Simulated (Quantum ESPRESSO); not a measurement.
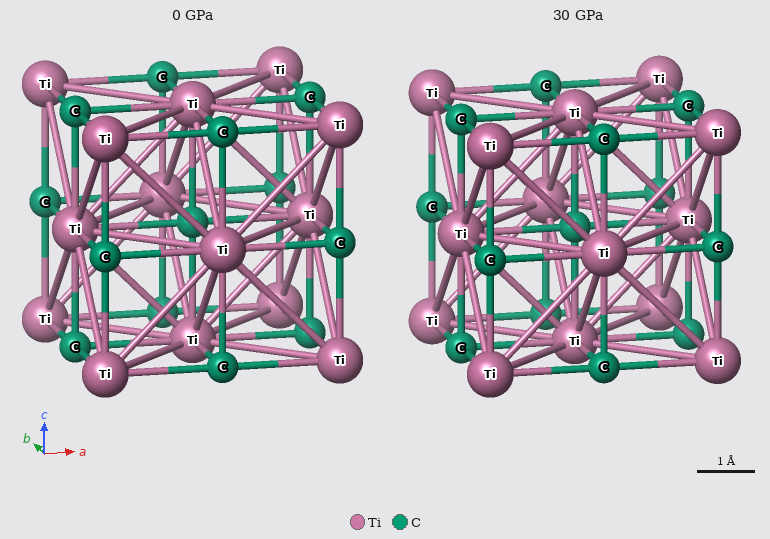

Solid TiC (set up in Fm-3m), relaxed (cell and atoms) at several target pressures. The picture shows the first and the last member. A ball-and-stick model of the conventional cell (4 times the calculation's cell), seen slightly off an axis. Lengths and directions refer to the drawn axes.

Computed with Quantum ESPRESSO 7.5: PBEsol, GBRV 1.5 PBEsol. Set-up: plane-wave cutoff 707.5 eV; k-point mesh 11 × 11 × 11; occupations fermi-dirac; smearing width 0.05 eV; no spin polarisation.

```csv
pressure (GPa),volume (Å³/atom),a (Å)
0,9.895,4.294
2,9.822,4.283
5,9.718,4.268
10,9.556,4.244
20,?,?
30,9.014,4.162
```

### Fill in the missing row.

Murnaghan's form V = V₀(1 + B′P/B₀)^(−1/B′), with V₀ = 9.895 Å³ from the row at zero pressure, fits the other rows with B₀ = 268 GPa and B′ = 3.81 (largest miss 0.000 Å³). At 20 GPa it gives 9.895 × (1 + 3.81 × 20/268)^(−1/3.81) = 9.266 Å³ per atom. The calculation gives 9.266 Å³/atom (a = 4.201 Å). The estimate is right to the digits shown. From the first member to the last: Ti–Ti 3.036 → 2.943 Å, C–Ti 2.147 → 2.081 Å.

The whole series:

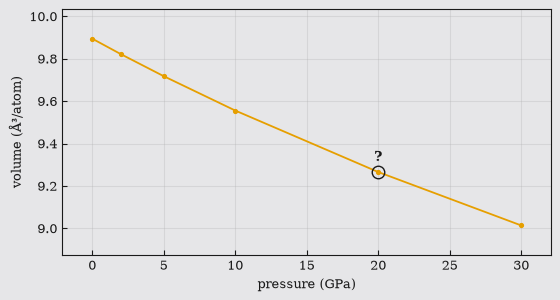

Whether another phase lies lower wasn't checked.

Time and hardware: 6 timed runs behind this (PBEsol cell relaxation; inputs of 2 atoms) took 24 to 28 s of wall time each (median 25 s), on 2 MPI ranks of Arm Neoverse V2. Launch command: `OMP_NUM_THREADS=1 mpirun -n 2 pw.x -nk 2 -in pw.in > pw.out`. The hosts were shared, so the times are rough.
